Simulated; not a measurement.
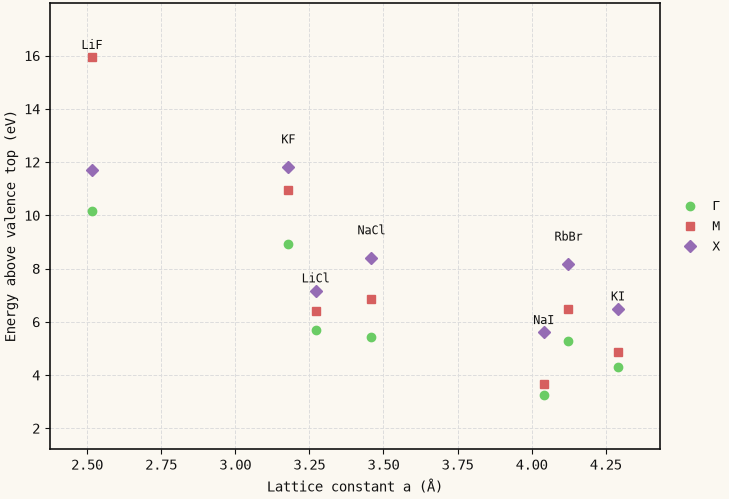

Lowest conduction level at each named k point, counted from the valence-band top at M, for seven CsCl-type crystals against the lattice constant, each in a cell relaxed with r2SCAN. All by the program with HSE06, without spin-orbit coupling, no moments; potentials: built-in PAW set.

Does the value at Γ follow the lattice constant?

Loosely: it tends to fall by about 3.4 eV per Å (correlation −0.87). More than one element changes from compound to compound, so size isn't the only cause. The lowest value is 3.24 eV (NaI) and the highest 10.17 eV (LiF).

With the valence top at M, which of these have their lowest conduction level there too?

Not one of them; LiF has it at Γ, KF has it at Γ, LiCl has it at Γ, NaCl has it at Γ, NaI has it at Γ, RbBr has it at Γ and KI has it at Γ.

```csv
compound,a (Å),k mesh,Γ (eV),M (eV),X (eV)
LiF,2.516,8×8×8,10.17,15.94,11.69
KF,3.179,6×6×6,8.92,10.97,11.82
LiCl,3.271,6×6×6,5.68,6.42,7.17
NaCl,3.460,6×6×6,5.43,6.84,8.40
NaI,4.041,4×4×4,3.24,3.67,5.60
RbBr,4.124,4×4×4,5.27,6.48,8.16
KI,4.291,4×4×4,4.31,4.87,6.49
```

The PAW data sets were made with another functional. Spin-orbit coupling is left out, which matters for I and Br. NaI and KI: the k mesh is thin for exact exchange. The usual form of LiF is rocksalt. The usual form of KF is rocksalt. The usual form of LiCl is rocksalt. The usual form of NaCl is rocksalt. The usual form of NaI is rocksalt. The usual form of RbBr is rocksalt. The usual form of KI is rocksalt.

Time and hardware: 7 timed runs behind this (HSE06 single point; inputs of 2 atoms) needed 18 s to 3.1 min of wall time each (median 65 s), on 2 threads of various Arm Neoverse and Intel Xeon processors (where recorded). Launch command: `dft run input.yaml --threads 2 --pin off --max-ram 2211MiB --backend cpu --events-out ev --progress --plain --runs-dir out`. Some hosts were shared with other jobs. The program was a development build.
